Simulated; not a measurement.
Run report: Nb₃N₅, field-gradient calculation (part 2 of 2)

Nb₃N₅ (Cmcm, 16 atoms in the cell); DFT, r2SCAN, plane-wave PAW, default files, scalar-relativistic, no spin polarisation; cutoff 500 eV, 8×8×3 k-mesh, Fermi–Dirac smearing of 0.02 eV. The structure derives from a Materials Project entry. It belongs to a series of runs on one base structure; here: functional r2SCAN.

Geometry of the input (Å; fractional positions):
```
1.9496  -5.1994  0.0000
1.9496  5.1994  0.0000
0.0000  0.0000  10.3936
Nb 0.8692  0.1308  0.9403
Nb 0.8692  0.1308  0.5597
Nb 0.7977  0.2023  0.2500
Nb 0.2023  0.7977  0.7500
Nb 0.1308  0.8692  0.0597
Nb 0.1308  0.8692  0.4403
N  0.6912  0.3088  0.4254
N  0.9526  0.0474  0.1196
N  0.9526  0.0474  0.3804
N  0.6912  0.3088  0.0746
N  0.7645  0.2355  0.7500
N  0.0474  0.9526  0.8804
N  0.3088  0.6912  0.5746
N  0.3088  0.6912  0.9254
N  0.2355  0.7645  0.2500
N  0.0474  0.9526  0.6196
```

**Output, continued**
```
  k-point 41: bands = ["-46.5161", "-46.5149", "-46.2993", "-46.2991", "-46.2752", "-46.2743", "-22.0668", "-22.0297", "-21.8949", "-21.8928", "-21.8713", "-21.8636", "-21.8478", "-21.8213", "-21.7062", "-21.6796", "-21.6520", "-21.6385", "-21.5586", "-21.5531", "-21.5388", "-21.5097", "-21.4995", "-21.4866", "-4.3570", "-4.1890", "-3.9159", "-3.7855", "-3.5819", "-3.4693", "-3.1030", "-3.0295", "-2.7367", "-2.7029", "5.3280", "5.4670", "5.6112", "5.7518", "5.8187", "6.0233", "6.1401", "6.1794", "6.6403", "6.7763", "6.7871", "7.0441", "7.2406", "7.2480", "7.9455", "8.0639", "8.4732", "8.5298", "8.7100", "8.7716", "8.8491", "8.8967", "9.2006", "9.2840", "9.3794", "9.3950", "9.5758", "9.6154", "10.1032", "10.2407", "11.9811", "12.2478", "13.0416", "13.2544", "13.2842", "13.4145", "13.6984", "14.0802", "14.2583", "14.3068", "14.3733", "14.5592", "14.9287", "15.2031", "15.7719", "15.9941"]
--- Löwdin populations: 16 sites ---
  site symbol       q [e]
     0     Nb     11.7095
     1     Nb     11.7095
     2     Nb     11.6788
     3     Nb     11.6788
     4     Nb     11.7095
     5     Nb     11.7095
     6      N      5.7535
     7      N      5.6561
     8      N      5.6561
     9      N      5.7535
    10      N      5.7759
    11      N      5.6561
    12      N      5.7535
    13      N      5.7535
    14      N      5.7759
    15      N      5.6561
  spilling = 0.004801 (of n_electrons = 128.000000)
```

**File populations.tsv**
```
# site	symbol	l	j	q
# orbitals = lowdin
# n_electrons = 128.000000
# spilling = 0.004801
0	Nb	0_4S	-	1.924188
0	Nb	0_5S	-	0.458303
0	Nb	1_4P	-	5.969563
0	Nb	2_4D	-	3.357435
1	Nb	0_4S	-	1.924188
1	Nb	0_5S	-	0.458303
1	Nb	1_4P	-	5.969563
1	Nb	2_4D	-	3.357435
2	Nb	0_4S	-	1.925496
2	Nb	0_5S	-	0.463422
2	Nb	1_4P	-	5.971498
2	Nb	2_4D	-	3.318345
3	Nb	0_4S	-	1.925496
3	Nb	0_5S	-	0.463422
3	Nb	1_4P	-	5.971498
3	Nb	2_4D	-	3.318345
4	Nb	0_4S	-	1.924188
4	Nb	0_5S	-	0.458303
4	Nb	1_4P	-	5.969563
4	Nb	2_4D	-	3.357435
5	Nb	0_4S	-	1.924188
5	Nb	0_5S	-	0.458303
5	Nb	1_4P	-	5.969563
5	Nb	2_4D	-	3.357435
6	N	0_2S	-	1.544903
6	N	1_2P	-	4.208567
7	N	0_2S	-	1.566667
7	N	1_2P	-	4.089421
8	N	0_2S	-	1.566667
8	N	1_2P	-	4.089421
9	N	0_2S	-	1.544903
9	N	1_2P	-	4.208567
10	N	0_2S	-	1.553828
10	N	1_2P	-	4.222030
11	N	0_2S	-	1.566667
11	N	1_2P	-	4.089421
12	N	0_2S	-	1.544903
12	N	1_2P	-	4.208567
13	N	0_2S	-	1.544903
13	N	1_2P	-	4.208567
14	N	0_2S	-	1.553828
14	N	1_2P	-	4.222030
15	N	0_2S	-	1.566667
15	N	1_2P	-	4.089421
```

**File rho_z.tsv**
```
# z_ang	rho[e/angstrom^3]
# format = dft-planar-average/11
# lattice	1.949635732	-5.199383840	0.000000000
# lattice	1.949635732	5.199383840	0.000000000
# lattice	0.000000000	0.000000000	10.393629210
# sites	16
# site	41	1.949635732	-3.838932094	9.772671603
# site	41	1.949635732	-3.838932094	5.817772212
# site	41	1.949635732	-3.095919138	2.598407303
# site	41	1.949635732	3.095919138	7.795221908
# site	41	1.949635732	3.838932094	0.620957607
# site	41	1.949635732	3.838932094	4.575856998
# site	7	1.949635732	-1.988390171	4.421968716
# site	7	1.949635732	-4.706511160	1.243306090
# site	7	1.949635732	-4.706511160	3.953508515
# site	7	1.949635732	-1.988390171	0.774845889
# site	7	1.949635732	-2.750755026	7.795221908
# site	7	1.949635732	4.706511160	9.150323120
# site	7	1.949635732	1.988390171	5.971660494
# site	7	1.949635732	1.988390171	9.618783321
# site	7	1.949635732	2.750755026	2.598407303
# site	7	1.949635732	4.706511160	6.440120695
0.000000	5.083636e-1
0.129920	5.390267e-1
0.259841	6.170900e-1
0.389761	7.109536e-1
0.519681	7.918373e-1
0.649602	8.467958e-1
0.779522	8.720239e-1
0.909443	8.571646e-1
1.039363	7.907908e-1
1.169283	6.832683e-1
1.299204	5.662830e-1
1.429124	4.650212e-1
1.559044	3.864601e-1
1.688965	3.356790e-1
1.818885	3.253504e-1
1.948805	3.652677e-1
2.078726	4.508498e-1
2.208646	5.587440e-1
2.338567	6.540910e-1
2.468487	7.125352e-1
2.598407	7.309961e-1
2.728328	7.125352e-1
2.858248	6.540910e-1
2.988168	5.587440e-1
3.118089	4.508498e-1
3.248009	3.652677e-1
3.377929	3.253504e-1
3.507850	3.356790e-1
3.637770	3.864601e-1
3.767691	4.650212e-1
3.897611	5.662830e-1
4.027531	6.832683e-1
4.157452	7.907908e-1
4.287372	8.571646e-1
4.417292	8.720239e-1
4.547213	8.467958e-1
4.677133	7.918373e-1
4.807054	7.109536e-1
4.936974	6.170900e-1
5.066894	5.390267e-1
5.196815	5.083636e-1
5.326735	5.390267e-1
5.456655	6.170900e-1
5.586576	7.109536e-1
5.716496	7.918373e-1
5.846416	8.467958e-1
5.976337	8.720239e-1
6.106257	8.571646e-1
6.236178	7.907908e-1
6.366098	6.832683e-1
6.496018	5.662830e-1
6.625939	4.650212e-1
6.755859	3.864601e-1
6.885779	3.356790e-1
7.015700	3.253504e-1
7.145620	3.652677e-1
7.275540	4.508498e-1
7.405461	5.587440e-1
7.535381	6.540910e-1
7.665302	7.125352e-1
7.795222	7.309961e-1
7.925142	7.125352e-1
8.055063	6.540910e-1
8.184983	5.587440e-1
8.314903	4.508498e-1
8.444824	3.652677e-1
8.574744	3.253504e-1
8.704664	3.356790e-1
8.834585	3.864601e-1
8.964505	4.650212e-1
9.094426	5.662830e-1
9.224346	6.832683e-1
9.354266	7.907908e-1
9.484187	8.571646e-1
9.614107	8.720239e-1
9.744027	8.467958e-1
9.873948	7.918373e-1
10.003868	7.109536e-1
10.133788	6.170900e-1
10.263709	5.390267e-1
```

**File v_z.tsv**
```
# z_ang	v_es[eV]	v_tot[eV]
# format = dft-planar-average/11
# xc	r2scan
# density_cutoff_ev	2000
# datasets	Nb=:simpson_from_first_knot:soft:shift=0	N=:simpson_from_first_knot:soft:shift=0
# lattice	1.949635732	-5.199383840	0.000000000
# lattice	1.949635732	5.199383840	0.000000000
# lattice	0.000000000	0.000000000	10.393629210
# sites	16
# site	41	1.949635732	-3.838932094	9.772671603
# site	41	1.949635732	-3.838932094	5.817772212
# site	41	1.949635732	-3.095919138	2.598407303
# site	41	1.949635732	3.095919138	7.795221908
# site	41	1.949635732	3.838932094	0.620957607
# site	41	1.949635732	3.838932094	4.575856998
# site	7	1.949635732	-1.988390171	4.421968716
# site	7	1.949635732	-4.706511160	1.243306090
# site	7	1.949635732	-4.706511160	3.953508515
# site	7	1.949635732	-1.988390171	0.774845889
# site	7	1.949635732	-2.750755026	7.795221908
# site	7	1.949635732	4.706511160	9.150323120
# site	7	1.949635732	1.988390171	5.971660494
# site	7	1.949635732	1.988390171	9.618783321
# site	7	1.949635732	2.750755026	2.598407303
# site	7	1.949635732	4.706511160	6.440120695
0.000000	4.028439e0	-7.646525e0
0.129920	3.741339e0	-8.034808e0
0.259841	2.969632e0	-9.082191e0
0.389761	1.950367e0	-1.047046e1
0.519681	9.728590e-1	-1.176813e1
0.649602	2.393210e-1	-1.278913e1
0.779522	-2.406040e-2	-1.326878e1
0.909443	3.750029e-1	-1.286896e1
1.039363	1.500578e0	-1.147599e1
1.169283	3.244802e0	-9.186711e0
1.299204	5.311343e0	-6.411252e0
1.429124	7.299399e0	-3.763125e0
1.559044	8.813810e0	-1.744843e0
1.688965	9.646221e0	-5.762788e-1
1.818885	9.734967e0	-4.006397e-1
1.948805	8.905874e0	-1.336644e0
2.078726	7.234175e0	-3.271090e0
2.208646	5.238027e0	-5.529356e0
2.338567	3.419745e0	-7.552905e0
2.468487	2.153269e0	-9.018286e0
2.598407	1.702938e0	-9.539130e0
2.728328	2.153269e0	-9.018286e0
2.858248	3.419745e0	-7.552905e0
2.988168	5.238027e0	-5.529356e0
3.118089	7.234175e0	-3.271090e0
3.248009	8.905874e0	-1.336644e0
3.377929	9.734967e0	-4.006397e-1
3.507850	9.646221e0	-5.762788e-1
3.637770	8.813810e0	-1.744843e0
3.767691	7.299399e0	-3.763125e0
3.897611	5.311343e0	-6.411252e0
4.027531	3.244802e0	-9.186711e0
4.157452	1.500578e0	-1.147599e1
4.287372	3.750029e-1	-1.286896e1
4.417292	-2.406040e-2	-1.326878e1
4.547213	2.393210e-1	-1.278913e1
4.677133	9.728590e-1	-1.176813e1
4.807054	1.950367e0	-1.047046e1
4.936974	2.969632e0	-9.082191e0
5.066894	3.741339e0	-8.034808e0
5.196815	4.028439e0	-7.646525e0
5.326735	3.741339e0	-8.034808e0
5.456655	2.969632e0	-9.082191e0
5.586576	1.950367e0	-1.047046e1
5.716496	9.728590e-1	-1.176813e1
5.846416	2.393210e-1	-1.278913e1
5.976337	-2.406040e-2	-1.326878e1
6.106257	3.750029e-1	-1.286896e1
6.236178	1.500578e0	-1.147599e1
6.366098	3.244802e0	-9.186711e0
6.496018	5.311343e0	-6.411252e0
6.625939	7.299399e0	-3.763125e0
6.755859	8.813810e0	-1.744843e0
6.885779	9.646221e0	-5.762788e-1
7.015700	9.734967e0	-4.006397e-1
7.145620	8.905874e0	-1.336644e0
7.275540	7.234175e0	-3.271090e0
7.405461	5.238027e0	-5.529356e0
7.535381	3.419745e0	-7.552905e0
7.665302	2.153269e0	-9.018286e0
7.795222	1.702938e0	-9.539130e0
7.925142	2.153269e0	-9.018286e0
8.055063	3.419745e0	-7.552905e0
8.184983	5.238027e0	-5.529356e0
8.314903	7.234175e0	-3.271090e0
8.444824	8.905874e0	-1.336644e0
8.574744	9.734967e0	-4.006397e-1
8.704664	9.646221e0	-5.762788e-1
8.834585	8.813810e0	-1.744843e0
8.964505	7.299399e0	-3.763125e0
9.094426	5.311343e0	-6.411252e0
9.224346	3.244802e0	-9.186711e0
9.354266	1.500578e0	-1.147599e1
9.484187	3.750029e-1	-1.286896e1
9.614107	-2.406040e-2	-1.326878e1
9.744027	2.393210e-1	-1.278913e1
9.873948	9.728590e-1	-1.176813e1
10.003868	1.950367e0	-1.047046e1
10.133788	2.969632e0	-9.082191e0
10.263709	3.741339e0	-8.034808e0
```

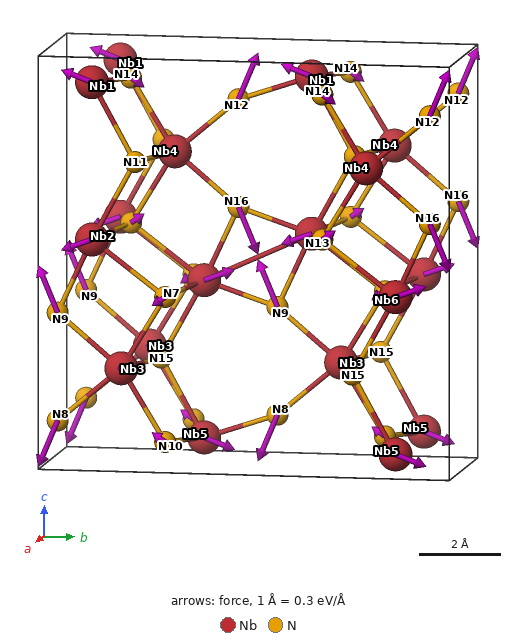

*Forces on the atoms as pink arrows (ball-and-stick view of the cell 2 times as large as that of the calculation, set on its symmetry axes, seen slightly off an axis; atoms are numbered from 1 in the order of the input); the smallest are left out.*

The largest act on N8, N9, N12, N16 (0.39 eV/Å); Nb1, Nb2, Nb5, Nb6 (0.25 eV/Å); N7, N10, N13, N14 (0.13 eV/Å). The geometry is not a stationary point of this energy.

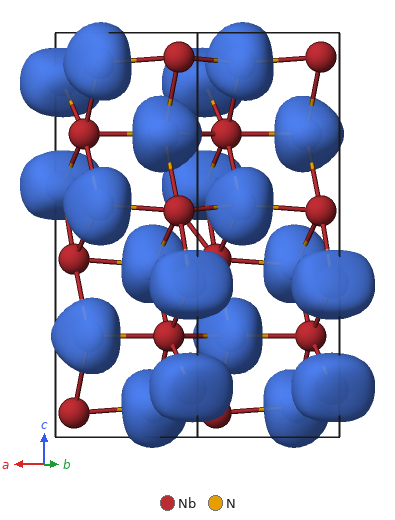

*Isosurface of the ELF at 0.65 (blue), seen along [110]. Core shells and regions of very low density are left out. Sticks mark near contacts. The outline is the cell set on symmetry axes.*

Profiles from the grid: Nb–N (1.96 Å): the ELF peaks at about 0.80 in the valence shell of N, 0.6 Å from its nucleus, and drops to about 0.35 between the two atoms. Nb–Nb (2.99 Å): the ELF is about 0.20 at the midpoint. In a PAW calculation such maps are meaningful between the atoms, not at the nuclei.

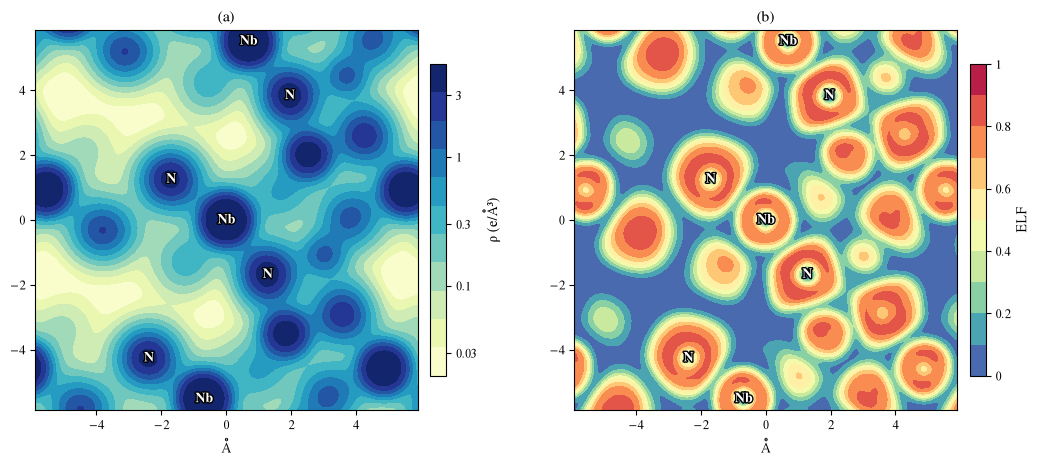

*(a) valence pseudo-density; (b) electron localisation function on the (111) plane of the conventional cell.*

The section cuts through Nb and N sites. Nb–N (2.13 Å): ρ is about 0.71 e/Å³ halfway; the ELF peaks at about 0.80 in the valence shell of N, 0.6 Å from its nucleus, and drops to about 0.25 between the two atoms. Away from the nuclei the density in this plane falls to 0.01 e/Å³ at its lowest. The strong features right at Nb lie inside the PAW spheres (semicore, d or f shells) and say nothing about bonding.

**Key numbers**

```json
{"quantity": "outcome", "value": "converged"}
{"quantity": "space group (tolerance 0.01 Å)", "value": "Cmcm (63)"}
{"quantity": "electrons treated", "value": "128"}
{"quantity": "free energy", "value": "−31246.9807 eV"}
{"quantity": "Fermi energy", "value": "11.268 eV"}
{"quantity": "gap on the k-point mesh", "value": "1.12 eV"}
{"quantity": "pressure", "value": "−6.22 GPa"}
{"quantity": "field gradient V_zz (10²¹ V/m²)", "value": "Nb 3.78, Nb 3.78, Nb 3.63, Nb 3.63, Nb 3.78, Nb 3.78, N 0.50, N −2.52 (the first 8 of 16 sites)"}
{"quantity": "largest force (length of the vector)", "value": "0.387 eV/Å"}
{"quantity": "wall time", "value": "2 min"}
{"quantity": "peak memory", "value": "1.5 GiB"}
```

**Remarks**

Warnings of the run: the field gradients leave out spin–orbit coupling. The cell is under a tension of 6.2 GPa at this level, so it is not at its volume of zero pressure.

Hardware used: one thread of Arm Neoverse V2. The host was shared, and the program was a development build.
